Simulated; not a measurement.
Consider Ti3C2.

```
CELL_PARAMETERS angstrom
1.53202 -2.65354 0.00000
1.53202 2.65354 0.00000
0.00000 0.00000 16.11852
ATOMIC_POSITIONS crystal
Ti 0.66667 0.33333 0.08835
Ti 0.33333 0.66667 0.61937
Ti 0.33333 0.66667 0.38063
Ti 0.66667 0.33333 0.91165
Ti 0.00000 0.00000 0.23449
Ti 0.00000 0.00000 0.76551
C 0.33333 0.66667 0.15398
C 0.66667 0.33333 0.68500
C 0.33333 0.66667 0.84602
C 0.66667 0.33333 0.31500
```

Space group P-6m2; a cell that goes back to a database of computed crystals (as listed there, or changed since), not necessarily the ambient phase; not relaxed (largest force 0.5 eV/Å); computed without spin polarisation.

These are results of an electronic-structure code, DFT r2SCAN, scalar-relativistic, plane waves, PAW, not measurements.

### What will maps of the valence pseudo-density and electron localisation function show?

Ti–Ti (2.85 Å): the density is about 0.12 e/Å³ at the midpoint; the ELF is about 0.05 at the midpoint (no shared electron pair shows on this line).

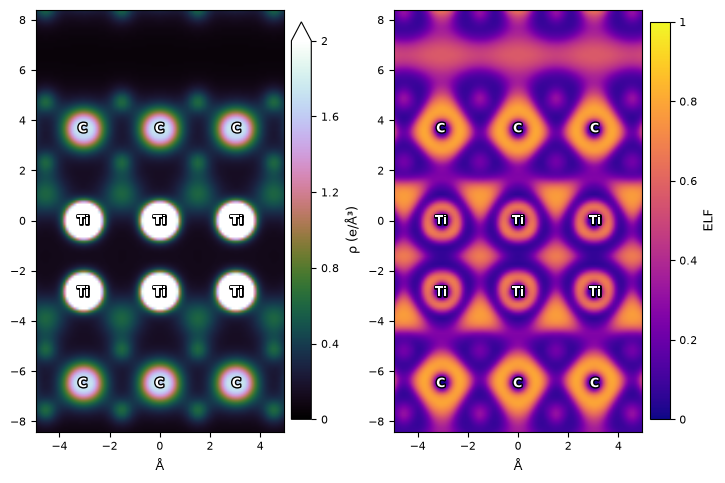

Computed valence pseudo-density and electron localisation function on the (010) plane of the conventional cell, in this order. Atoms just off the plane (Ti, 0.9 Å away and C, 0.9 Å away) can leave unmarked features too.

Core electrons are frozen (PAW), and the valence fields are smoothed inside the atomic spheres.

Timing: the r2SCAN single point behind this (10 atoms in its input) took 67 s (wall time) on 2 threads of Intel Xeon at 2.5 GHz (Skylake/Cascade Lake), with a peak memory of 0.81 GiB. Command: `dft run input.yaml --threads 2 --pin off --max-ram 5120MiB --backend cpu --events-out ev --progress --plain --runs-dir out`. The host was shared, and the program was a development build.
